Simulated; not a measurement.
## Electronic structure of CaF2 in real space

Input file:

```
crystal:
  lattice:
    - [3.5269233553, 0.0, 0.0]
    - [0.0, 3.5269233553, 0.0]
    - [0.0, 0.0, 3.1154550143]
  atoms:
    - { symbol: Ca, position: [0.0, 0.0, 0.5] }
    - { symbol: F, position: [0.0, 0.5, 0.0121546922] }
    - { symbol: F, position: [0.5, 0.0, -0.0121546922] }
basis:
  ecutwfc: 420
kpoints:
  mp_grid: { grid: [6, 6, 8] }
hamiltonian:
  xc: pbe
scf:
  occupations: { method: gaussian, width: 0.02 }
output:
  forces: true
  stress: true
  eigenvalues: true
  write_density: true
  write_potential: true
  elf: true
  volumetric_format: npy
```

Command:

```sh
dft run input.yaml --threads 1 --pin off --max-ram 1331MiB --backend cpu --events-out ev --progress --plain --runs-dir out
```

Below, planes, directions and counts refer to the conventional cell (a = 3.53 Å, b = 3.53 Å, c = 3.12 Å, α = 90.00°, β = 90.00°, γ = 90.00°).

Space group P-4m2; a structure from a database of computed crystals, not necessarily the ambient phase; changed on purpose from its base cell (strained and moved within a subgroup); computed pressure about 8 GPa in this cell.

Method: DFT PBE, scalar-relativistic, plane waves, PAW.

The density is the valence pseudo-density of a PAW calculation; it isn't the true density close to the nuclei.

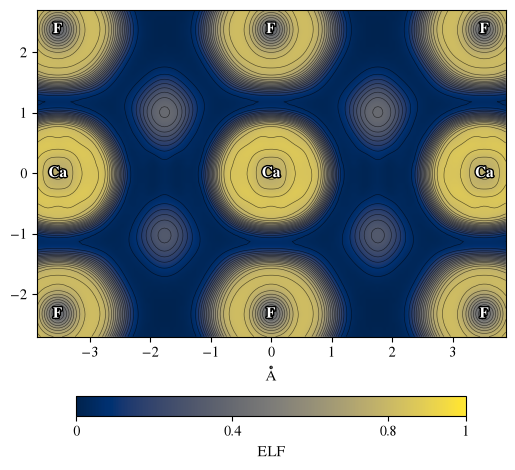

Figure 1. Electron localisation function on the (101) plane of the conventional cell.

### What does the map show?

Atoms in the plane: Ca and F. Ca–F (2.33 Å): the ELF is about 0.05 at the midpoint: a closed-shell, largely ionic contact. Ca–F (2.38 Å): the ELF is about 0.05 at the midpoint (an ionic contact with no shared pair). The features right at Ca lie inside the PAW spheres, where the map follows smoothed inner orbitals and isn't to be read closely.

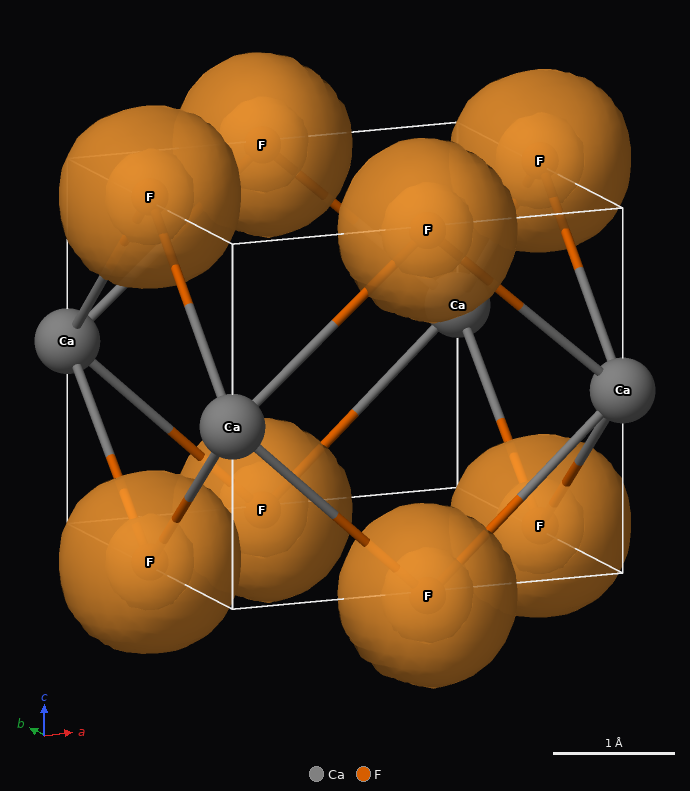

Figure 2. Isosurface of the electron localisation function at 0.75 (orange), seen slightly off an axis. Core shells and regions of very low density are left out. Sticks mark near contacts.

### What do the ELF domains correspond to?

The ELF exceeds this value in two regions wrapped around F (the valence shell of each), counted in one cell of 3 atoms. Any copies at cell faces, edges or corners count once.

### Does the calculation give a band gap?

It is gapped, with a Kohn–Sham gap of 4.7 eV at the computed k-points, an upper bound to the gap of this method.

Timing: the PBE single point behind this (3 atoms in its input) needed 15 s of wall time on one thread (processor not recorded). The program was a development build.
